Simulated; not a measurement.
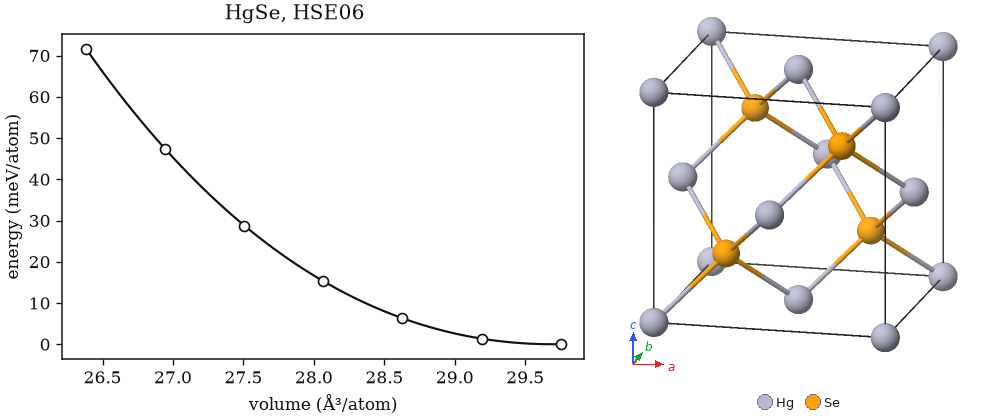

The figure shows the energy against volume for HgSe, space group F-43m (No. 216). The conventional cell is drawn beside the plot.

Starting cell:
```
Hg Se
1.0
     0.00000    3.03900    3.03900
     3.03900    0.00000    3.03900
     3.03900    3.03900    0.00000
Hg Se
1 1
Direct
  0.00000 0.00000 0.00000
  0.75000 0.75000 0.75000
```

How it was computed, with an electronic-structure code: plane-wave DFT, no spin polarisation; energies at scaled volumes of the given cell, shape and fractions fixed, counted from the fit's minimum, third-order Birch-Murnaghan fit. Level: HSE06.

k mesh 4×4×4; occupations Fermi–Dirac; smearing width 0.05 eV; potentials built-in PAW; wave cutoff 420 eV; density cutoff 1680 eV.

This calculation gives: equilibrium volume 29.70 Å³/atom and bulk modulus 49.0 GPa.

Now Se is replaced by S on all its sites, which gives HgS in the same structure. The second calculation uses k mesh 6×6×6. What happens?

The equilibrium volume falls from 29.70 to 25.98 Å³/atom (−13 %) and the bulk modulus rises from 49.0 to 59.2 GPa (+21 %).

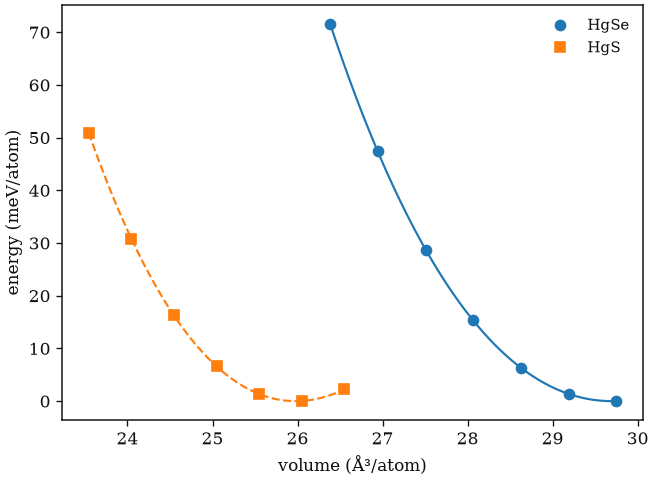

The two results together.

For HgSe, limits of the calculation: coarse k mesh; the fit and the printed pressures may not fully agree, or the minimum may lie near the end of the range; spin-orbit coupling left out, heavy elements.

For HgS, limits of the calculation: spin-orbit coupling left out, heavy elements.

V0 and the bulk modulus come from third-order Birch–Murnaghan fits.

Run times: of two timed runs behind this (HSE06 equation of state; inputs of 2 atoms), the shorter needed 78 s of wall time and the longer 2 min, on 2 threads of AMD EPYC 7R13 (Zen 3). The hosts were shared, so the times are rough. The program was a development build.
